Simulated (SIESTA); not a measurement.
**A series of single points on Na**

System: Na (Im-3m, 1 atom in the cell).
Method: Kohn-Sham DFT of a periodic cell, PBE, PseudoDojo 0.4 standard NC, numerical atomic orbitals, no spin polarisation (SIESTA 5.4.2).

The 7 runs differ only in the geometry, by an even scaling of the cell at fixed fractional positions. The structure derives from an entry of the Crystallography Open Database.

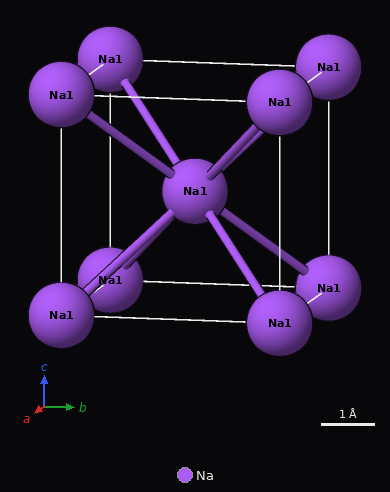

Figure 1. The structure of run 4 (ball-and-stick view of the cell 2 times as large as that of the calculation, set on its symmetry axes, seen slightly off an axis; atoms are numbered from 1 in the order of the input).

### The input of run 4
```
SystemName                      Na
SystemLabel                     Na
NumberOfSpecies                 1
NumberOfAtoms                   1
%block ChemicalSpeciesLabel
  1  11 Na
%endblock ChemicalSpeciesLabel
%include structure.fdf

%block kgrid.MonkhorstPack
    9   0   0  0.0
    0   9   0  0.0
    0   0   9  0.0
%endblock kgrid.MonkhorstPack
XC.Functional                   GGA
XC.Authors                      PBE
PAO.BasisSize                   DZP
PAO.EnergyShift                 0.002 Ry
Mesh.Cutoff                     800 Ry
OccupationFunction              FD
ElectronicTemperature           0.05 eV
MaxSCFIterations                120
SCF.MustConverge                false
SCF.Mixer.Method                Pulay
SCF.Mixer.Weight                0.25
SCF.Mixer.History               8
SCF.DM.Tolerance                5.0e-05
SCF.H.Tolerance                 1.0e-03 eV
WriteForces                     true
Charge.Mulliken                 end
Charge.Hirshfeld                end
Charge.Voronoi                  end
SaveRho                         true
SaveElectrostaticPotential      true
%block PAO.Basis
  Na 4
  n=2 0 1
    3.027
  n=3 0 2
    9.500 0.000
  n=2 1 1
    3.590
  n=3 1 1
    9.500
%endblock PAO.Basis
```

### File structure.fdf of run 4
```
LatticeConstant                 1.0 Ang
%block LatticeVectors
    -2.1410000000     2.1410000000     2.1410000000
     2.1410000000    -2.1410000000     2.1410000000
     2.1410000000     2.1410000000    -2.1410000000
%endblock LatticeVectors
AtomicCoordinatesFormat         Fractional
%block AtomicCoordinatesAndAtomicSpecies
     0.0000000000     0.0000000000     0.0000000000  1  Na
%endblock AtomicCoordinatesAndAtomicSpecies
```

Command:
```bash
siesta < Na.fdf > Na.out 2>&1
```

Run 6 has the same physical settings and fractional positions; its lattice vectors (Å) are:
```
  -2.169174    2.169174    2.169174
   2.169174   -2.169174    2.169174
   2.169174    2.169174   -2.169174
```

### Results, with one run withheld

| run | volume per atom (Å³) | free energy per atom, from the lowest run given (meV) | pressure (GPa) |
| --- | --- | --- | --- |
| 1 | 36.901 | 1.67 | 0.36 |
| 2 | 37.686 | 0.38 | 0.17 |
| 3 | 38.471 | 0.00 | −0.01 |
| 4 | 39.256 | 0.46 | −0.17 |
| 5 | 40.041 | 1.67 | −0.32 |
| 6 | 40.827 | ? | ? |
| 7 | 41.612 | 6.06 | −0.57 |

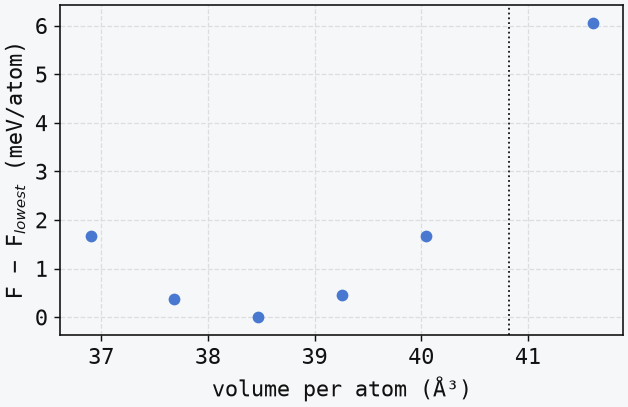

Figure 2. Free energy per atom of the runs given; the dotted line marks run 6.

Estimate the energy of run 6 from the others.

A cubic polynomial in V^(−2/3) (the Birch–Murnaghan form), fitted to the 6 runs given, misses them by under 0.01 meV per atom. With x = V^(−2/3) − 0.08704 Å⁻², it reads F = 0.18316 − 461.24 x + 2.9216e+05 x² − 43614 x³ (meV per atom). At run 6 it gives 3.56 meV per atom, and the run itself gives 3.57. The slope of the fit gives a pressure −dF/dV of −0.45 GPa there, and the run prints −0.45 GPa. The fit has its minimum at 38.418 Å³ per atom, where V d²F/dV² gives 8.35 GPa: the bulk modulus at this level, since symmetry fixes the shape and the positions.

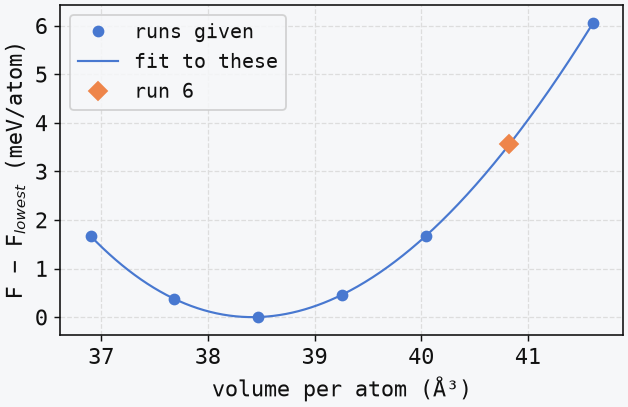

Figure 3. The fit and the withheld run.

### Some lines of the output (run 6)
```
[...]
outcell: Cell volume (Ang**3)        :     40.8266
stepf: Fermi-Dirac step function
siesta: Etot    =     -1243.766630
siesta: FreeEng =     -1243.769904
        iscf     Eharris(eV)        E_KS(eV)     FreeEng(eV)     dDmax    Ef(eV) dHmax(eV)
siesta: E_KS(eV) =            -1243.7725
siesta: E_KS - E_eggbox =     -1243.7725
siesta: Etot    =     -1243.772458
siesta: FreeEng =     -1243.775723
siesta:         Fermi =      -3.445092
siesta: Cell volume =         40.826611 Ang**3
    Orbital volume contribution        =           1.652492 eV
```

Notes: With a small basis of atomic orbitals these values can differ much from converged plane-wave results.

Run times: 7 timed runs behind this (PBE single point) took 13 to 15 s of wall time each (median 14 s), on one thread of Intel Xeon Platinum 8259CL (Skylake/Cascade Lake). The hosts were shared with other jobs.
